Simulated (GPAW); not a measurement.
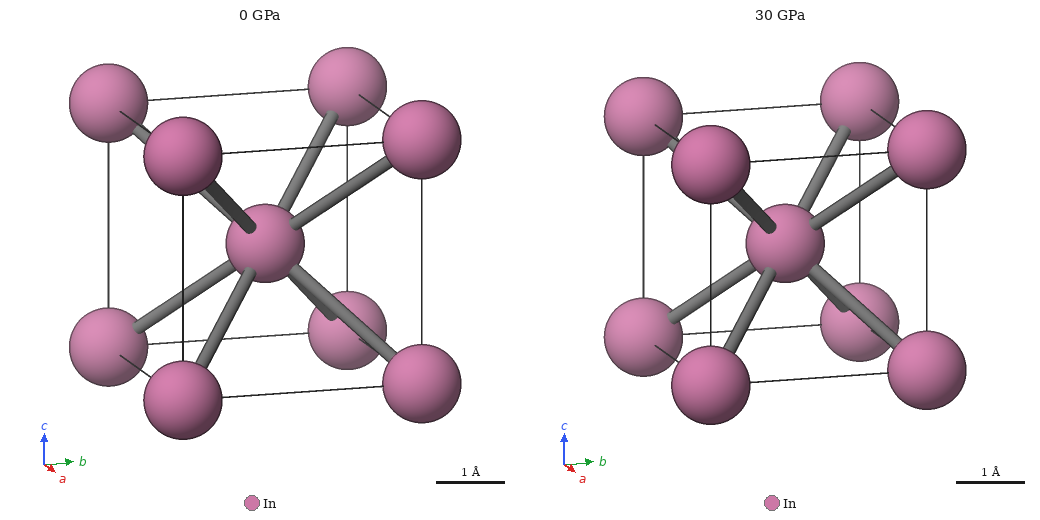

In, body-centred cubic (W type), space group Im-3m (No. 229), relaxed (cell and atoms) under a series of hydrostatic pressures; the conventional cell is drawn at the lowest and the highest, to one scale (sticks follow a distance rule). The start was a structure listed in the Materials Project. This isn't the form of In at room conditions, which is tetragonal.

Alike in all runs: GPAW 26.7.0; functional PBEsol; potentials PAW data sets generated in the run's folder for this functional; cutoff 600 eV; k mesh 10 × 10 × 10 on the run's cell of 1 atom; occupations fermi-dirac, width 0.05 eV; no spin polarisation; no spin-orbit coupling.

```tsv
pressure (GPa)	volume (Å³/atom)	a (Å)
0.1	25.505	3.709
2.0	24.550	3.662
5.0	?	?
10.0	21.988	3.530
20.0	20.142	3.428
30.0	18.880	3.355
```

Q: What equation of state do the given rows imply, and what volume does it predict for the missing row?

A: The fit gives V0 = 25.54 Å³/atom, B0 = 45 GPa and B0′ = 5.1, which puts the volume at 5.0 GPa at 23.39 Å³/atom. The run gave volume 23.373 Å³/atom; a 3.602 Å.

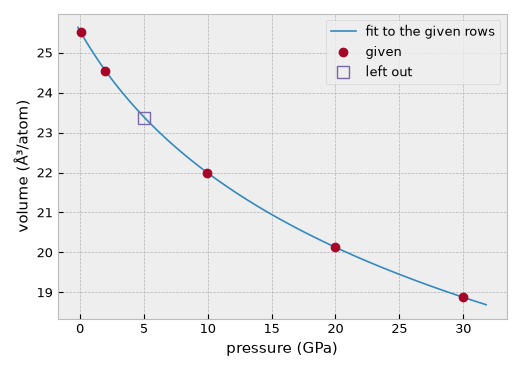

Volume against pressure, with the fit. The structure was kept in its own symmetry, so a change to another phase within this range wouldn't be seen.

Caveat: later steps reuse the first step's grids.

Timing: 6 timed runs behind this (PBEsol cell relaxation) took 24 to 42 s of wall time each (median 40 s), on one thread of Arm Neoverse V2. The hosts were shared, so the times are rough.
